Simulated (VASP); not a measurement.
System: wurtzite AlN, space group P6_3mc, 4 atoms in the cell.

```
Al N
1.0
     3.11310    0.00000    0.00000
    -1.55655    2.69603    0.00000
     0.00000    0.00000    4.98181
Al N
2 2
Direct
  0.33333 0.66667 0.99899
  0.66667 0.33333 0.49899
  0.33333 0.66667 0.38101
  0.66667 0.33333 0.88101
```

Level of theory: PBE, VASP PAW PBE potentials, release 64 (Al, N), no spin polarisation, no spin-orbit coupling, 12×12×6 k mesh, 520 eV cutoff, Gaussian smearing of 0.03 eV; code VASP.

Predict the main features of the density of states.

There is a gap; over the k points computed it is 4.19 eV (direct to within 0.02 eV). Within the window shown, the tallest peak of the filled states lies 1.0 eV under the valence-band top, at about 3.9 states per eV and cell.

LDA, GGA and most meta-GGA functionals understate gaps. The cell is at 3 GPa in this functional.

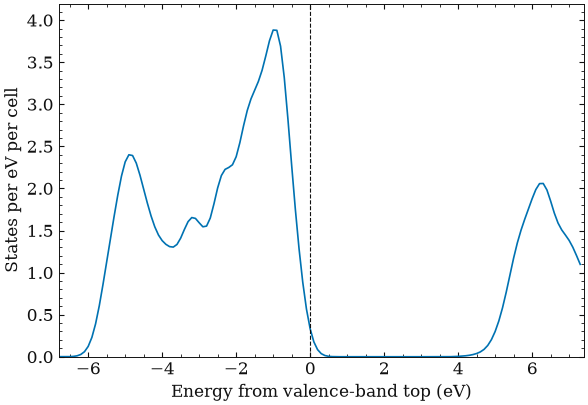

Density of states. Energies are counted from the top of the valence band. The DOS curve is built from the levels of the k mesh with Gaussians 0.55 eV wide, which also blur the band edges; ripples of that width can come from the mesh.

The PBE band structure behind this (4 atoms in its input) needed 27 s (wall time) on one MPI rank of Intel Xeon 6975P-C (Granite Rapids). Launch command: `mpirun -np 1 vasp_std > vasp.out`. The host was shared with other jobs, which can slow a run.
